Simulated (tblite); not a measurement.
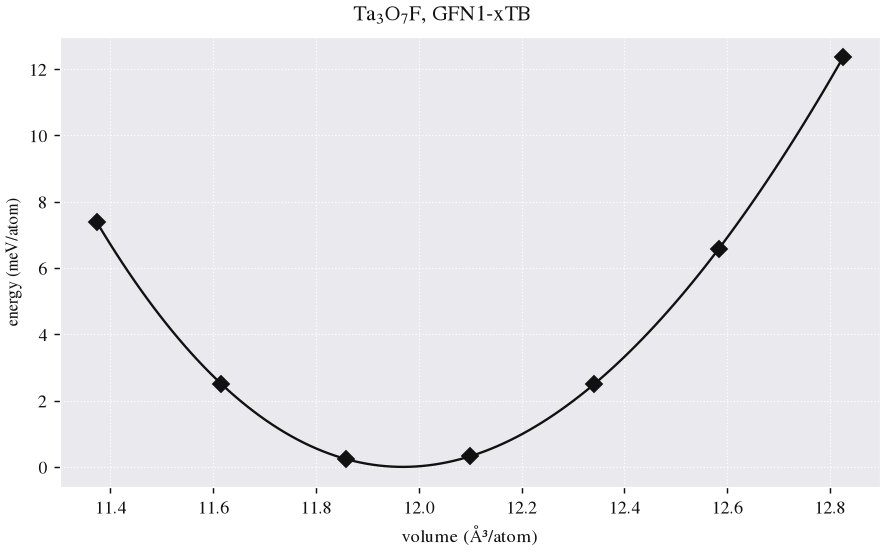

The picture above shows the energy against volume for Ta₃O₇F, space group Cmmm (No. 65).

Cell as given: a = 6.259 Å, b = 6.259 Å, c = 3.848 Å, α = 90.00°, β = 90.00°, γ = 117.99°; 11 atoms.

Computed with tblite 0.8.0: tight-binding or semiempirical theory, no spin polarisation; energies at scaled volumes of the given cell, shape and fractions fixed, counted from the fit's minimum, third-order Birch-Murnaghan fit. Level: GFN1-xTB.

k mesh 1×1×1; occupations Fermi–Dirac; smearing width 0.05 eV; potentials the method's own minimal valence basis; program settings supercell 2,2,2.

Q: What equilibrium volume and bulk modulus follow from the curve?

A: A third-order Birch–Murnaghan fit gives V0 = 11.97 Å³/atom, B0 = 72.9 GPa and B′ = 4.3.

Keep in mind: gamma point supercell; shape and atomic fractions are frozen while scaling, which makes layered, chain and framework solids too stiff.

The computed values:

| volume (Å³/atom) | energy (meV/atom) |
| --- | --- |
| 11.37 | 7.38 |
| 11.62 | 2.49 |
| 11.86 | 0.24 |
| 12.10 | 0.33 |
| 12.34 | 2.50 |
| 12.58 | 6.56 |
| 12.83 | 12.35 |

Cost: 8 timed runs behind this took 4.6 to 33 s of wall time each (median 4.7 s), on one thread of Arm Neoverse V2. The hosts were shared with other jobs.
